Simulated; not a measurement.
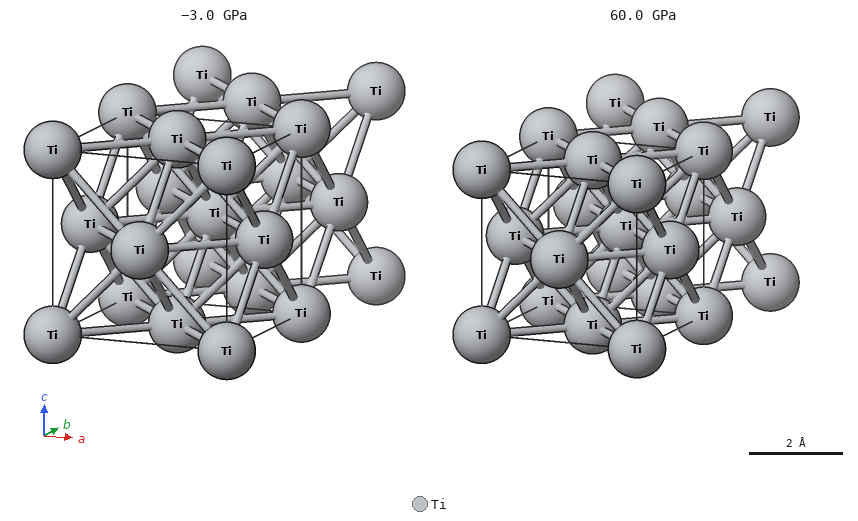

Crystalline Ti (set up in Fm-3m), relaxed (cell and atoms) at several target pressures. The picture shows the first and the last member. Style: ball-and-stick. Shown: the conventional cell (4 times the calculation's cell), repeated 1 × 2 × 1 with one cell outlined, slightly off an axis. Lengths and directions refer to the drawn axes.

Computed with an electronic-structure code: DFT PBEsol, scalar-relativistic, plane waves, PAW. Settings: plane-wave cutoff 420 eV; k-point mesh 18 × 18 × 18 at −3.0 to 30.0, 20 × 20 × 20 at 60.0 GPa; occupations gaussian; smearing width 0.1 eV; no spin polarisation; cell and atoms relaxed; force threshold 0.008 eV/Å.

| pressure (GPa) | volume (Å³/atom) | a (Å) |
| --- | --- | --- |
| −3.0 | 17.134 | 4.092 |
| 0.0 | 16.680 | 4.056 |
| 3.0 | 16.265 | 4.022 |
| 8.0 | ? | ? |
| 15.0 | 14.948 | 3.910 |
| 30.0 | 13.774 | 3.805 |
| 60.0 | 12.169 | 3.651 |

**Estimate the missing row from the others, and compare with the calculation.**

Murnaghan's form V = V₀(1 + B′P/B₀)^(−1/B′), with V₀ = 16.680 Å³ from the row at zero pressure, fits the other rows with B₀ = 117 GPa and B′ = 2.89 (largest miss 0.009 Å³). At 8.0 GPa it gives 16.680 × (1 + 2.89 × 8.0/117)^(−1/2.89) = 15.671 Å³ per atom. The calculation gives 15.667 Å³/atom (a = 3.972 Å). The estimate is 0.004 Å³/atom too high. From the first member to the last: Ti–Ti 2.894 → 2.582 Å.

The whole series:

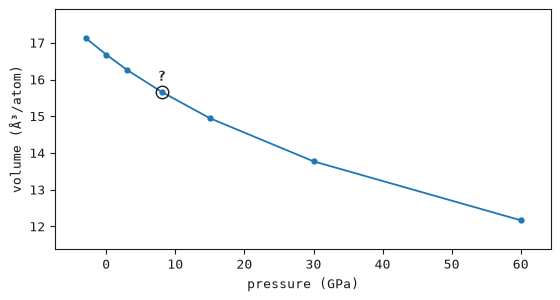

Whether another phase lies lower wasn't checked.

Time and hardware: 7 of the runs behind this needed 5.2 to 25 s of wall time each (median 6.4 s), on one thread of Arm Neoverse V2 or Intel Xeon at 2.5 GHz (Skylake/Cascade Lake). For example: PBEsol cell relaxation, 25 s. Launch command: `dft run input.yaml --threads 1 --pin off --max-ram 2560MiB --backend cpu --events-out ev --progress --plain --runs-dir out`. The hosts were shared with other jobs. The program was a development build.
